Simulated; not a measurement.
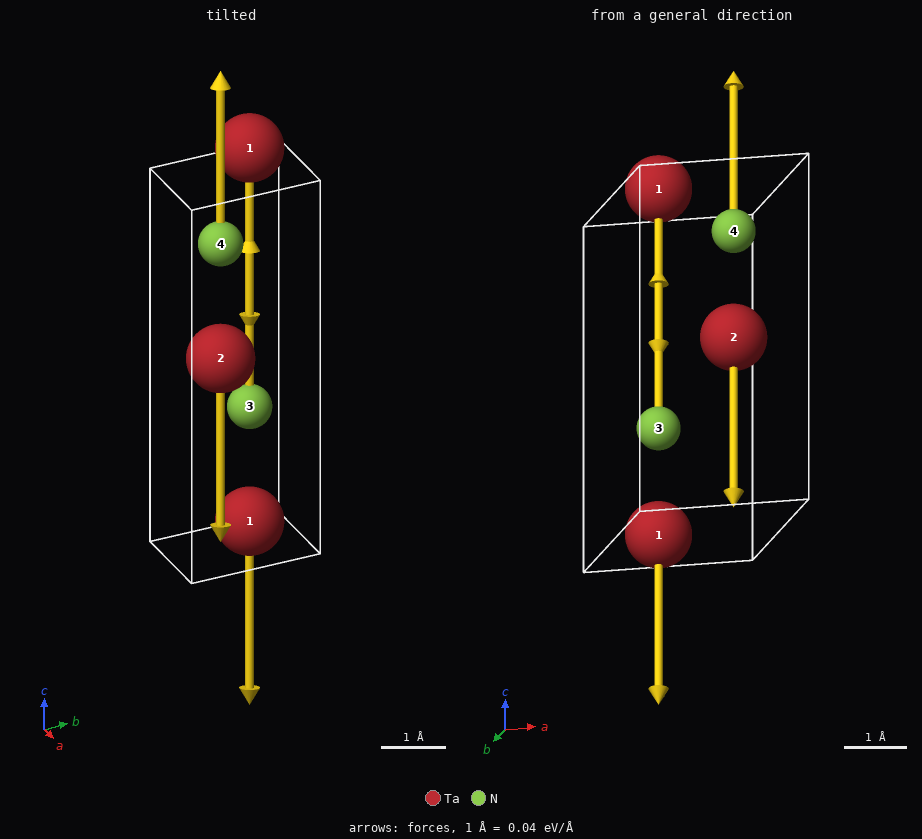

The image is a spheres-only drawing of a crystal, viewed slightly off an axis and from a general direction. Lines trace the edges of the simulation cell. The arrows are the computed forces on the atoms.

System: TaN. The calculation used DFT PBE, spin-orbit coupling, plane waves, PAW, with a 420 eV plane-wave basis, k-points on an 8×8×4 grid, Gaussian smearing of 0.05 eV, no moments seeded, so the run stays non-magnetic, spinor wavefunctions.

**Could this be the end point of a relaxation?**

No. The atoms still feel forces of up to about 0.1 eV/Å, above a usual threshold of 0.01 to 0.03 eV/Å.

**Name the atom under the greatest force.**

Ta1, Ta2, N3 and N4, about 0.1 eV/Å.

**How do the mean forces compare between the elements?**

Mean magnitudes: about Ta 0.1 eV/Å, N 0.1 eV/Å.

The structure was taken from a structure based on an entry of the Crystallography Open Database. Earlier steps of the study may have refined or changed the cell and positions. A calculation with the program used it as input.

Run time: the PBE single point with spin-orbit coupling behind this (4 atoms in its input) took 88 s of wall time on 4 threads of Arm Neoverse V1, with a peak memory of 0.93 GiB. The host was shared, so the time is rough. The program was a development build.
